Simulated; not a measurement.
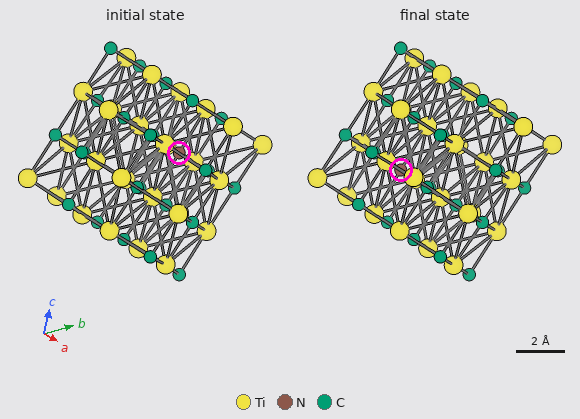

The two relaxed end points of a path for a defect cell of composition Ti$_{8}$C$_{6}$N (15 atoms in the cell). Style: ball-and-stick. Shown: the atoms within 5.1 Å of the middle of the path, slightly off an axis. The moving atom is ringed, with any periodic copies. Bonds to atoms that aren't drawn are left out.

The calculation used DFT PBE, scalar-relativistic, plane waves, PAW.

Input file:
```yaml
crystal:
  lattice:
    - [0.0, 4.3327798705, -4.3327798705]
    - [4.3327798705, 4.3327798705, 0.0]
    - [4.3327798705, 0.0, -4.3327798705]
  atoms:
    - { symbol: Ti, position: [-0.0064116512, -0.007555772, 0.5064116512] }
    - { symbol: Ti, position: [-0.0064116512, 0.507555772, 0.5064116512] }
    - { symbol: Ti, position: [0.5057748475, -0.0057748475, 0.5057748475] }
    - { symbol: Ti, position: [0.5009058145, 0.4990941855, 0.5009058145] }
    - { symbol: Ti, position: [-0.0009058145, 0.0009058145, 0.9990941855] }
    - { symbol: Ti, position: [-0.0057748475, 0.5057748475, 0.9942251525] }
    - { symbol: Ti, position: [0.5064116512, -0.007555772, 0.9935883488] }
    - { symbol: Ti, position: [0.5064116512, 0.507555772, 0.9935883488] }
    - { symbol: "N", position: [0.25, 0.75, 0.25] }
    - { symbol: C, position: [0.75, 0.75, 0.25] }
    - { symbol: C, position: [0.75, 0.25, 0.25] }
    - { symbol: C, position: [0.25, 0.75, 0.75] }
    - { symbol: C, position: [0.25, 0.25, 0.75] }
    - { symbol: C, position: [0.75, 0.75, 0.75] }
    - { symbol: C, position: [0.75, 0.25, 0.75] }
basis:
  ecutwfc: 420
  xc_grid: 2
kpoints:
  mp_grid: { grid: [5, 5, 5], shift: [0.0, 0.0, 0.0] }
hamiltonian:
  xc: pbe
scf:
  occupations: { method: gaussian, width: 0.1 }
output:
  forces: true
neb:
  images: 3
  f_tol: 0.05
  max_iterations: 70
  order_check: false
  final_atoms:
    - { symbol: Ti, position: [-0.0064116776, 0.0075557539, 0.5064116776] }
    - { symbol: Ti, position: [-0.0064116776, 0.4924442461, 0.5064116776] }
    - { symbol: Ti, position: [0.5009058227, -0.0009058227, 0.5009058227] }
    - { symbol: Ti, position: [0.5057748585, 0.4942251415, 0.5057748585] }
    - { symbol: Ti, position: [-0.0057748585, 0.0057748585, 0.9942251415] }
    - { symbol: Ti, position: [-0.0009058227, 0.5009058227, 0.9990941773] }
    - { symbol: Ti, position: [0.5064116776, 0.0075557539, 0.9935883224] }
    - { symbol: Ti, position: [0.5064116776, 0.4924442461, 0.9935883224] }
    - { symbol: "N", position: [0.25, 0.25, 0.25] }
    - { symbol: C, position: [0.75, 0.75, 0.25] }
    - { symbol: C, position: [0.75, 0.25, 0.25] }
    - { symbol: C, position: [0.25, 0.75, 0.75] }
    - { symbol: C, position: [0.25, 0.25, 0.75] }
    - { symbol: C, position: [0.75, 0.75, 0.75] }
    - { symbol: C, position: [0.75, 0.25, 0.75] }
```

Run as
```bash
dft run input.yaml --threads 4 --pin off --max-ram 10240MiB --backend cpu --events-out ev --progress --plain --runs-dir out
```

### Predict the minimum-energy path and its barrier.

The two ends have the same energy, and the highest point, image 2, lies 4.12 eV above the start. The N atom travels furthest, 3.06 Å from end to end, along −b, on a straight line. At the highest image its nearest neighbour (Ti) is 1.78 Å away, against 2.16 Å at the start, and the surrounding atoms stand up to 0.21 Å off the mean of their end positions. The band is converged.

Energies of the converged images:

| image | path (Å) | E (eV) |
| --- | --- | --- |
| 0 | 0.00 | 0.000 |
| 1 | 0.77 | 2.039 |
| 2 | 1.54 | 4.119 |
| 3 | 2.32 | 2.039 |
| 4 | 3.09 | 0.000 |

The geometry at the top of the path:

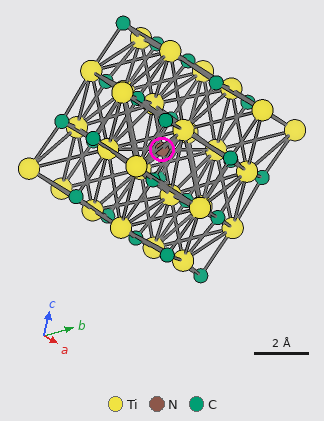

Limits of the set-up: the cell has an odd number of electrons but was run without spin polarisation; the periodic images lie only 6.1 Å apart, so the values are limited by the cell's size.

The PBE path search behind this (15 atoms in its input) needed 7.2 min of wall time on 4 threads of Arm Neoverse V2, with a peak memory of 2.5 GiB. The host was shared with other jobs. The program was a development build.
